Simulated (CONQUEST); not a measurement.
# SnP: 7 runs along one coordinate

System: SnP (4 atoms in the cell).
Method: Kohn-Sham DFT of a periodic cell, PBE, PseudoDojo NC PBE, no spin polarisation (CONQUEST 1.3).

The 7 runs differ only in the geometry, by an even scaling of the cell at fixed fractional positions. The structure derives from a Materials Project entry.

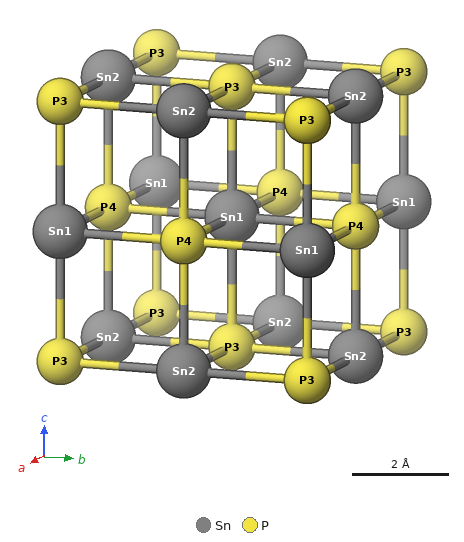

Figure 1. The structure of run 4 (ball-and-stick view of the cell 2 times as large as that of the calculation, set on its symmetry axes, seen slightly off an axis; atoms are numbered from 1 in the order of the input).

## Input of run 4
```
IO.Title SnP
IO.Coordinates coords.dat
IO.FractionalAtomicCoords T
IO.Iprint 2
IO.Iprint_init 1
General.NumberOfSpecies 2
General.PseudopotentialType hamann
AtomMove.TypeOfRun static
AtomMove.FullStress T
Grid.PointsAlongX 40
Grid.PointsAlongY 40
Grid.PointsAlongZ 60
DM.SolutionMethod diagon
Diag.MPMesh T
Diag.GammaCentred T
Diag.MPMeshX 7
Diag.MPMeshY 7
Diag.MPMeshZ 5
Diag.kT 0.00183747
minE.SCTolerance 1e-6
SC.MaxIters 100
IO.AtomChargeOutput T
%block ChemicalSpeciesLabel
1 118.710 Sn
2 30.970 P
%endblock
```

Command:
```bash
OMP_NUM_THREADS=1 Conquest
```

Lattice vectors (Å) and fractional positions of run 4:
```
   3.930575    0.000000    0.000000
   0.000000    3.930575    0.000000
   0.000000    0.000000    5.558673
Sn  0.000000  0.000000  0.500000
Sn  0.500000  0.500000  0.000000
P   0.000000  0.000000  0.000000
P   0.500000  0.500000  0.500000
```

Run 3 has the same physical settings and fractional positions; its lattice vectors (Å) are:
```
   3.904195    0.000000    0.000000
   0.000000    3.904195    0.000000
   0.000000    0.000000    5.521365
```

## Results, with one run withheld

| run | volume per atom (Å³) | free energy per atom, from the lowest run given (meV) | pressure (GPa) |
| --- | --- | --- | --- |
| 1 | 20.181 | 45.17 | 8.23 |
| 2 | 20.611 | 26.26 | 6.00 |
| 3 | 21.040 | ? | ? |
| 4 | 21.470 | 3.96 | 2.29 |
| 5 | 21.899 | 0.00 | 0.69 |
| 6 | 22.328 | 0.08 | −0.67 |
| 7 | 22.758 | 3.41 | −1.72 |

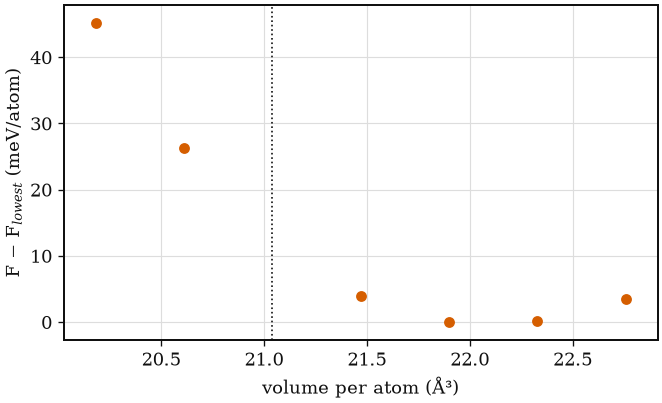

Figure 2. Free energy per atom of the runs given; the dotted line marks run 3.

Estimate the energy of run 3 from the others.

A cubic polynomial in V^(−2/3) (the Birch–Murnaghan form), fitted to the 6 runs given, misses them by at most 0.14 meV per atom. With x = V^(−2/3) − 0.12930 Å⁻², it reads F = 3.5556 + 3393.5 x + 7.1256e+05 x² + 1.2402e+06 x³ (meV per atom). At run 3 it gives 12.65 meV per atom, and the run itself gives 12.66. The slope of the fit gives a pressure −dF/dV of 4.08 GPa there, and the run prints 4.17 GPa. The two needn't agree exactly: the fit is approximate, and the printed stress carries an error of its own. The fit has its minimum at 22.120 Å³ per atom, where V d²F/dV² gives 73 GPa: the bulk modulus at this level, since symmetry fixes the shape and the positions.

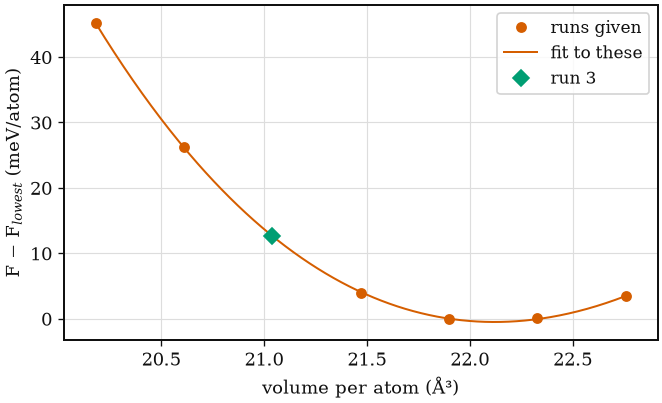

Figure 3. The fit and the withheld run.

## Some lines of the output (run 3)
```
[...]
          DFT Total Energy                 :      -171.402080710967994 Ha
          Free Energy (E-TS)               :      -171.428550946299680 Ha
          DFT Total Energy                 :      -171.426922024885954 Ha
          Free Energy (E-TS)               :      -171.428044894793857 Ha
          DFT Total Energy                 :      -171.427541200268507 Ha
          Free Energy (E-TS)               :      -171.428081813469021 Ha
          DFT Total Energy                 :      -171.427546933009523 Ha
          Free Energy (E-TS)               :      -171.428081311999023 Ha
          DFT Total Energy                 :      -171.427549038235526 Ha
          Free Energy (E-TS)               :      -171.428081206885452 Ha
          DFT Total Energy                 :      -171.427548826095688 Ha
      | Free Energy as E-TS      =      -171.428081206885452 Ha
      |* DFT total energy        =      -171.427548826095688 Ha
    force: Average pressure:      4.16501452 GPa
```

Notes: With a small basis of atomic orbitals these values can differ much from converged plane-wave results.

Timing: 7 timed runs behind this (PBE equation of state) took 70 to 85 s of wall time each (median 78 s), on one thread of Intel Xeon Platinum 8259CL (Skylake/Cascade Lake). The hosts were shared with other jobs.
